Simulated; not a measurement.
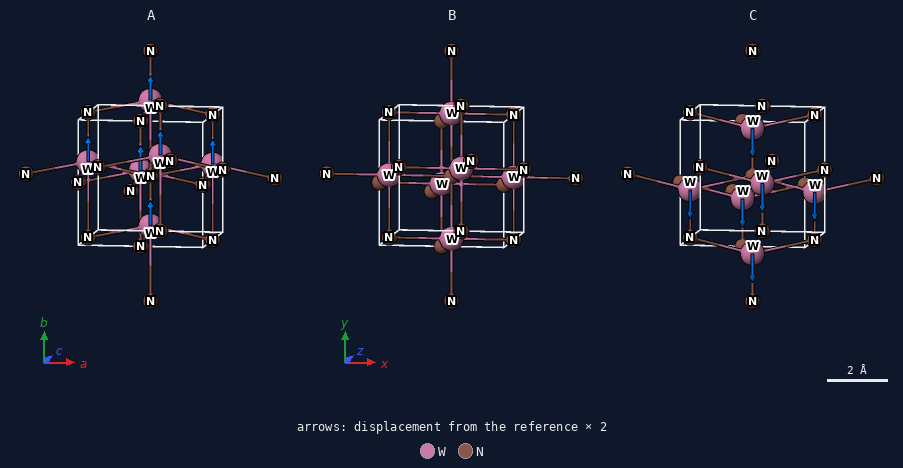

Energy scan for a crystal of W₃N₄ (Pm-3m), in which the whole W sublattice is shifted rigidly, along Cartesian [0 1 0], all else fixed. A ball-and-stick model of the cell of the calculation, seen along the c axis, with a slight tilt. Blue arrows: displacements from the reference.

The calculation used DFT PBE, scalar-relativistic, plane waves, PAW. Set-up: plane-wave cutoff 420 eV; k-point mesh 10 × 10 × 10; occupations gaussian; smearing width 0.15 eV; no spin polarisation. Energies (free energies at the smearing named) are counted from the relaxed crystal.

Q: Order these geometries by energy, lowest first.

A: Lowest first: B (the displacement 0.00 Å, 0.00 eV/cell), A (the displacement 0.4375 Å, 4.28 eV/cell), C (the displacement −0.50 Å, 6.54 eV/cell). Over the whole scan: of the computed points the lowest is at the displacement 0.00 Å, 0.00 eV/cell. The well is symmetric. At the highest point the shortest interatomic distance is 1.61 Å, against 2.11 Å in the reference. The distortion takes the space group from Pm-3m to P4mm.

Time and hardware: 9 of the runs behind this (PBE single point; inputs of 7 atoms) took 7 to 12 s of wall time each (median 7.7 s), on 2 threads of Intel Xeon 6975P-C (Granite Rapids) or Intel Xeon at 2.5 GHz (Skylake/Cascade Lake). The hosts were shared, so the times are rough. The program was a development build.
